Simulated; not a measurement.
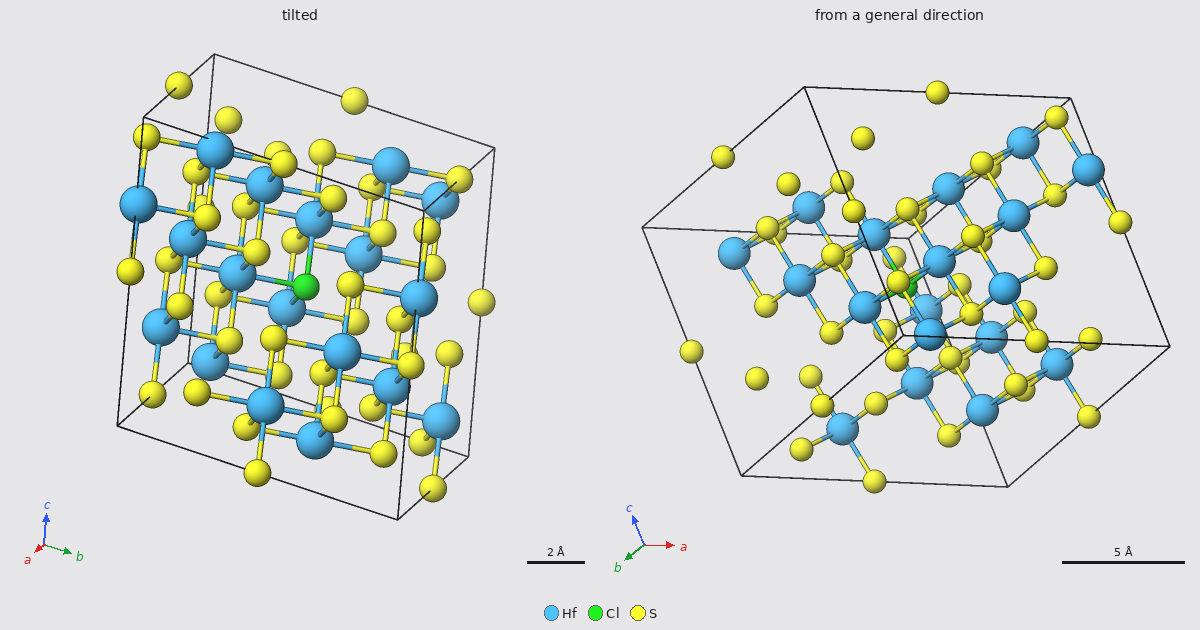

Structure drawing (ball-and-stick), viewed slightly off an axis and from a general direction. The wireframe shows the supercell. The host is HfS2, in a cell of 48 sites, and the cell is neutral.

**Spot the defect.**

Chlorine on a sulfur site (a substitutional impurity). It is bonded to three Hf in a trigonal pyramidal arrangement at about 2.5 Å. Some metal-metal contacts may not be counted.

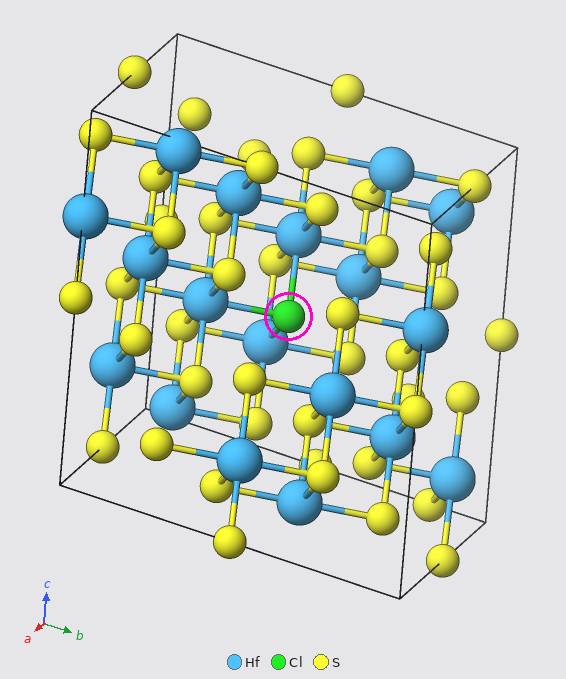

The same cell with a ring at the defect's site.

Its origin is a structure listed in the Materials Project, repeated into a supercell with a point defect put in. Earlier steps of the study, as a rule a relaxation of our own, may have changed the cell and positions, so they can lie some per cent off the listed ones. It was set up as input for a calculation with the program.

Time and hardware: the PBE+D3(BJ) relaxation behind this (48 atoms in its input) was stopped at its time limit after 18 min of wall time on 4 threads of Arm Neoverse V2, with a peak memory of 7 GiB. The machine was shared, so the time is rough. The program was a development build.
